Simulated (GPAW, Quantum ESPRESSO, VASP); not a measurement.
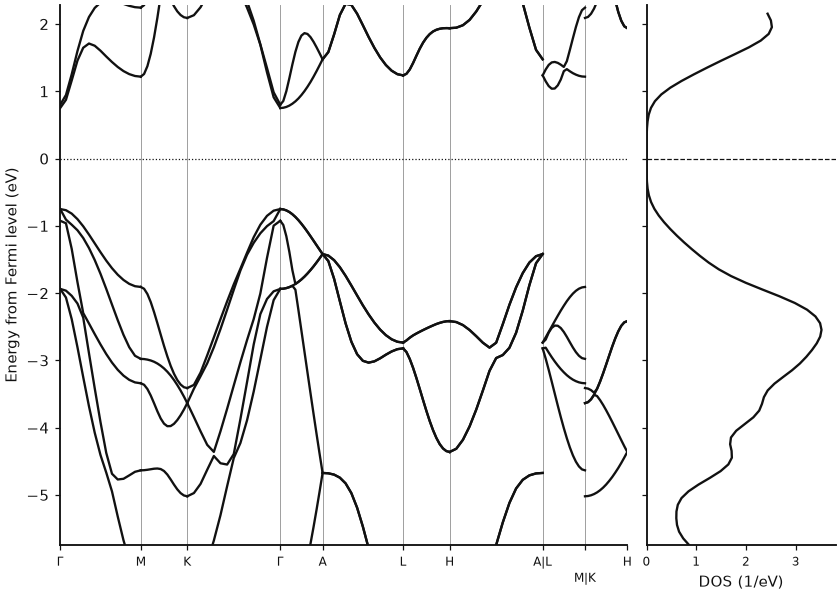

Band structure and density of states. Energies are counted from the Fermi level, put mid-gap where there is a gap. The DOS curve is built from the levels of the k mesh with Gaussians 0.55 eV wide, which also blur the band edges; ripples of that width can come from the mesh.

Q: Which of these calculations gave it?
A. wurtzite GaAs, space group P6_3mc (No. 186), 4 atoms in the cell (a = 3.991 Å, c = 6.580 Å (hexagonal axes)); TB-mBJ
B. fluorite-type NiSi₂, space group Fm-3m, 3 atoms in the primitive cell (cubic a = 5.406 Å); LDA
C. CsCl-type TiAu, space group Pm-3m, 2 atoms in the cell (cubic a = 3.254 Å); PBEsol

A: A. The material is gapped. The gap along this path is 1.50 eV and direct: both edges lie at Γ. Two bands meet at the valence-band top at Γ: it is doubly degenerate (spin aside). The next level lies only 0.17 eV lower. The direct gaps are 3.13 eV at M, 2.90 eV at A and 3.97 eV at L. A hexagonal (primitive) lattice: the path Γ–M–K–Γ–A–L–H–A|L–M|K–H runs through the special points of its Brillouin zone.

Computed with VASP 6.6.1: TB-mBJ, VASP PAW PBE potentials, release 64 (Ga_d, As), no spin polarisation, no spin-orbit coupling, 12×12×6 k mesh, 520 eV cutoff, Gaussian smearing of 0.02 eV.

The PAW data sets were made with another functional. Spin-orbit coupling is left out, which matters for As. This is a model potential built to give gaps, with no total energy. The usual form of GaAs is zincblende. The cell was derived from a database entry in an earlier step, so it needn't be the measured one.

Cost: PBEsol band structure in GPAW (2 atoms), 41 s on one thread. The hosts were shared, so the times are rough.
